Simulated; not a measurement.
Read the following structure.

```cif
data_structure
_symmetry_space_group_name_H-M 'P 1'
_symmetry_Int_Tables_number 1
_cell_length_a 4.1172
_cell_length_b 4.1172
_cell_length_c 5.0133
_cell_angle_alpha 90.000
_cell_angle_beta 90.000
_cell_angle_gamma 120.000
_cell_volume 73.60
loop_
_atom_site_label
_atom_site_type_symbol
_atom_site_fract_x
_atom_site_fract_y
_atom_site_fract_z
_atom_site_occupancy
Al1 Al 0.00000 0.00000 0.00000 1
Al2 Al 0.33333 0.66667 0.35179 1
Al3 Al 0.66667 0.33333 0.64821 1
Cu1 Cu 0.33333 0.66667 0.84111 1
Cu2 Cu 0.66667 0.33333 0.15889 1
```

Question: Give a crystallographic description of this input.

Answer: The structure is one of Al3Cu2. The atoms follow space group P-3m1 (No. 164); the Bravais lattice is primitive hexagonal. In the cell are 3 Al, 2 Cu, which makes 1 formula unit.

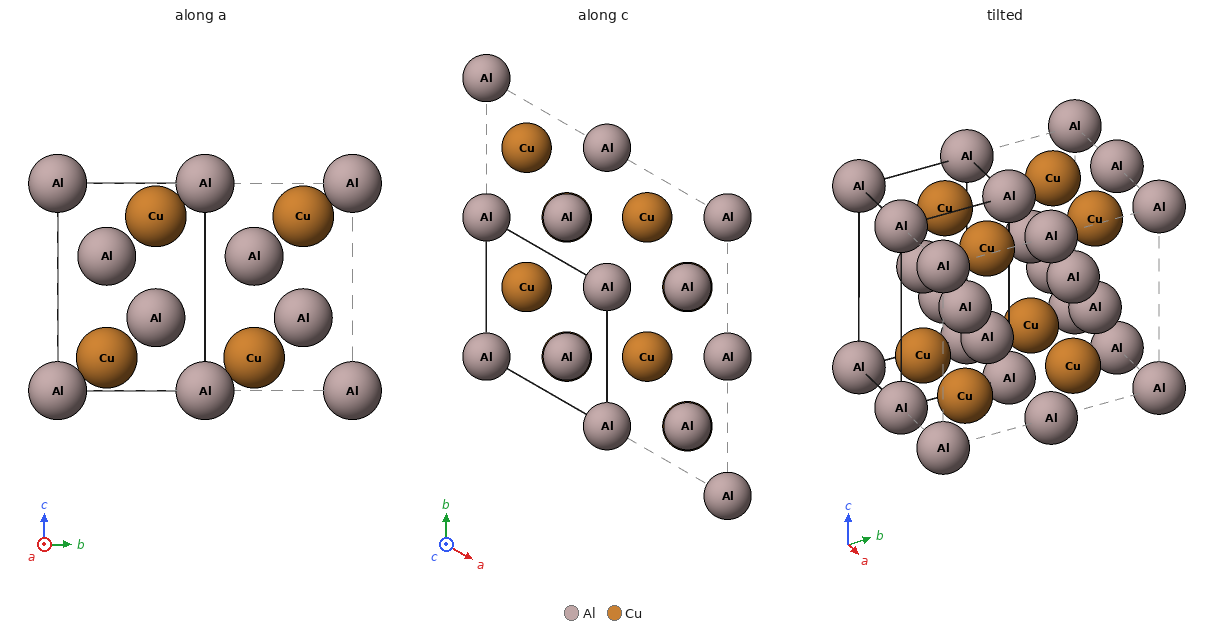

View along the a axis, along the c axis and slightly off an axis, drawn as a spheres-only model. The solid frame is a single conventional unit cell within a 2×2×1 block. Colours: aluminium light grey, copper orange.

Origin of the cell: a structure listed in the Materials Project. It was relaxed at fixed volume with DFT PBE, scalar-relativistic, plane waves, PAW.

The PBE fixed-volume relaxation behind this (5 atoms in its input) took 45 s of wall time on 2 threads of Arm Neoverse V1, with a peak memory of 0.51 GiB. Launch command: `dft run input.yaml --threads 2 --pin off --max-ram 7168MiB --backend cpu --events-out ev --progress --plain --runs-dir out`. The host was shared with other jobs. The program was a development build.
